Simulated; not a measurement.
**NaI: density, localisation and related maps**

The calculation's input:

```
crystal:
  lattice:
    - [0.0, 3.2364, 3.2364]
    - [3.2364, 0.0, 3.2364]
    - [3.2364, 3.2364, 0.0]
  atoms:
    - { symbol: Na, position: [0.0, 0.0, 0.0] }
    - { symbol: I, position: [0.4691014708, 0.4691014708, 0.5308985292] }
basis:
  ecutwfc: 420
kpoints:
  mp_grid: { grid: [6, 6, 6] }
hamiltonian:
  xc: pbe
scf:
  occupations: { method: gaussian, width: 0.05 }
output:
  forces: true
  stress: true
  eigenvalues: true
  write_density: true
  write_potential: true
  elf: true
  volumetric_format: npy
```

Run with:

```sh
dft run input.yaml --threads 1 --pin off --max-ram 2560MiB --backend cpu --events-out ev --progress --plain --runs-dir out
```

Below, planes, directions and counts refer to the conventional cell (a = 4.58 Å, b = 4.58 Å, c = 6.47 Å, α = 90.00°, β = 90.00°, γ = 90.00°).

Space group I4mm; changed on purpose from its base cell (all I atoms moved -0.200 Å, as atom 2 along Cartesian [0 0 1]).

The calculation used DFT PBE, scalar-relativistic, plane waves, PAW.

Core electrons are frozen (PAW), and the valence fields are smoothed inside the atomic spheres.

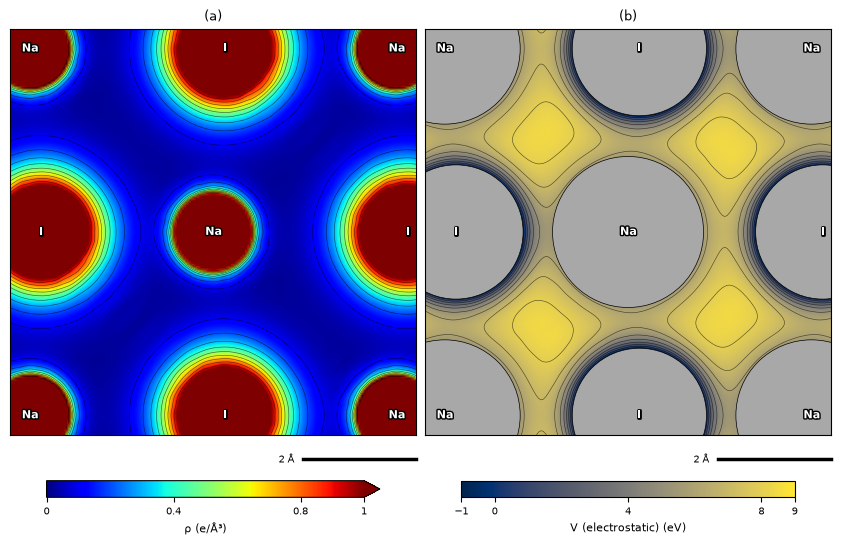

Figure 1. (a) valence pseudo-density; (b) electrostatic potential energy of an electron on the (110) plane of the conventional cell. Grey discs cover the atomic cores in the potential map.

> Describe what can be read from this map.

Atoms in the plane: Na and I. Na–I (3.04 Å): the density is about 0.18 e/Å³ at the midpoint. Na–I (3.24 Å): the density is about 0.13 e/Å³ at the midpoint, with its minimum of 0.06 e/Å³ about 1.2 Å from Na. Na–I (3.44 Å): ρ at the midpoint is about 0.09 e/Å³, with its minimum of 0.04 e/Å³ about 1.3 Å from Na. Between the atoms the lowest density in this plane is 0.02 e/Å³. Outside the cores the potential energy rises away from the atoms and is highest about 2.2 Å from the nearest atoms; its zero is arbitrary.

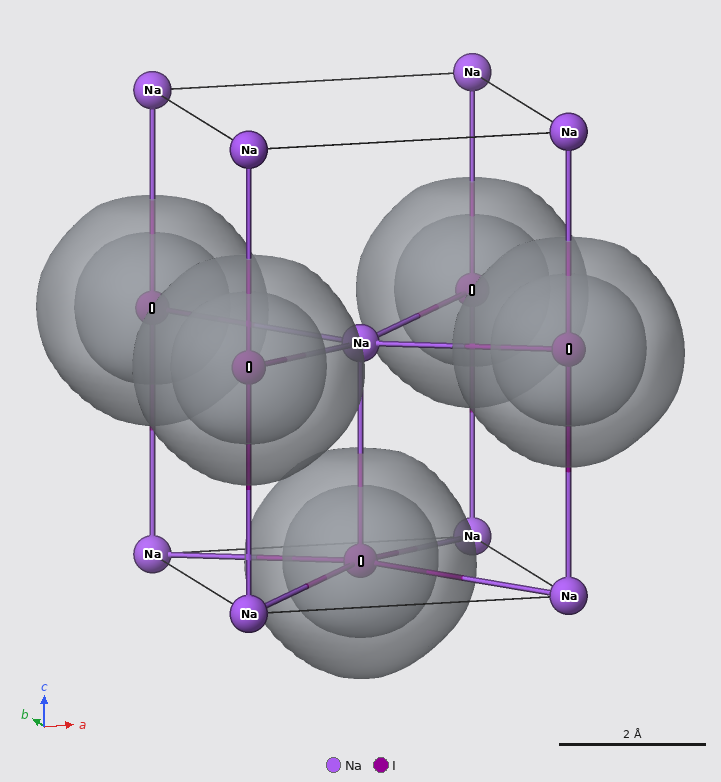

Figure 2. Isosurface of the ELF at 0.7 (grey), seen slightly off an axis. Only the valence region is drawn (cores and ρ < 0.01 e/Å³ removed). Sticks mark near contacts.

> Where are the electrons localised?

The ELF exceeds this value in two regions wrapped around I (the valence shell of each), counted in one cell of 4 atoms. Any copies at cell faces, edges or corners count once. Along the contacts the grid gives the following. Na–I (3.04 Å): the ELF peaks at about 0.80 in the valence shell of I, 1.3 Å from its nucleus, and falls to about 0 next to Na; an ionic contact with no shared pair. Na–I (3.24 Å): the ELF peaks at about 0.80 in the valence shell of I, 1.3 Å from its nucleus, and falls to about 0 next to Na; a largely ionic contact.

> Does the calculation make it a metal, or give it a gap?

It is gapped, with a Kohn–Sham gap of 3.7 eV on the k-point mesh (the band edges may lie off the mesh, which would make the gap smaller).

Time and hardware: the PBE single point behind this (2 atoms in its input) needed 3.7 s of wall time on one thread of Arm Neoverse V2, with a peak memory of 0.33 GiB. The host was shared with other jobs. The program was a development build.
